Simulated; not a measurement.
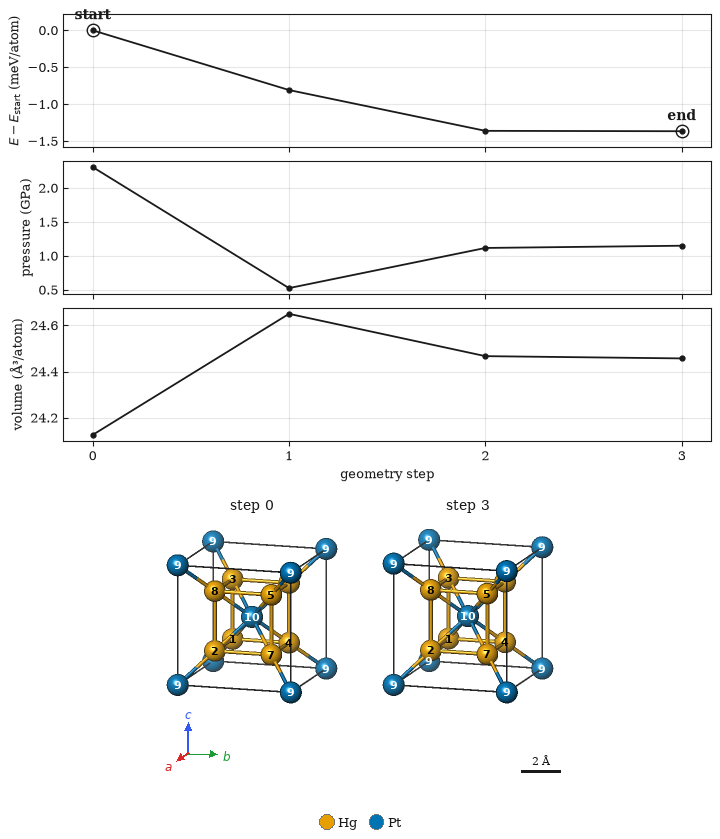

First and last geometry of a relaxation of a crystal of Hg4Pt (set up in I4/mmm), with the history of the run. Style: ball-and-stick. Shown: the cell of the calculation, slightly off an axis.

Case: biaxial strain in the a-b plane of -2.0 %; c and atoms relaxed.

Computed with DFT r2SCAN, scalar-relativistic, plane waves, PAW.

Input file:
```yaml
crystal:
  lattice:
    - [6.1589683776, 0.0, 0.0]
    - [0.0, 6.1589683776, 0.0]
    - [0.0, 0.0, 6.3600775491]
  atoms:
    - { symbol: Hg, position: [0.25, 0.25, 0.25] }
    - { symbol: Hg, position: [0.75, 0.25, 0.25] }
    - { symbol: Hg, position: [0.25, 0.25, 0.75] }
    - { symbol: Hg, position: [0.25, 0.75, 0.25] }
    - { symbol: Hg, position: [0.75, 0.75, 0.75] }
    - { symbol: Hg, position: [0.25, 0.75, 0.75] }
    - { symbol: Hg, position: [0.75, 0.75, 0.25] }
    - { symbol: Hg, position: [0.75, 0.25, 0.75] }
    - { symbol: Pt, position: [0.0, 0.0, 0.0] }
    - { symbol: Pt, position: [0.5, 0.5, 0.5] }
basis:
  ecutwfc: 500
kpoints:
  mp_grid: { grid: [6, 6, 6] }
hamiltonian:
  xc: r2scan
scf:
  occupations: { method: gaussian, width: 0.1 }
output:
  forces: true
  stress: true
  eigenvalues: true
relax:
  adjacent_minimum: "off"
  f_tol: 0.008
  max_steps: 40
  cell: { stress_tol: 0.015, fix: [a, b, gamma] }
```

Command:
```bash
dft run input.yaml --threads 1 --pin off --max-ram 2560MiB --backend cpu --events-out ev --progress --plain --runs-dir out
```

> Read the history and describe the run.

The run was cut off at its time limit before it had confirmed the relaxation, so the last structure need not be the relaxed one. After 3 geometry steps the energy has fallen by 1.4 meV per atom. All forces vanish by symmetry, so only the cell relaxes. The pressure goes from 2.31 to 1.15 GPa. No atom moves by more than 0.005 Å relative to the cell. Cell: a = b unchanged at 6.159 Å, c 6.360 → 6.447 Å (+1.4 %). Volume +1.4 %. Near-neighbour distances that change, for instance: Hg1–Hg3 3.180 → 3.224 Å, Hg1–Pt10 2.696 → 2.709 Å. The space group stays I4/mmm (No. 139). Cost: 8.8 min on 1 thread of Arm Neoverse V1 (shared host), peak memory 1.4 GiB.
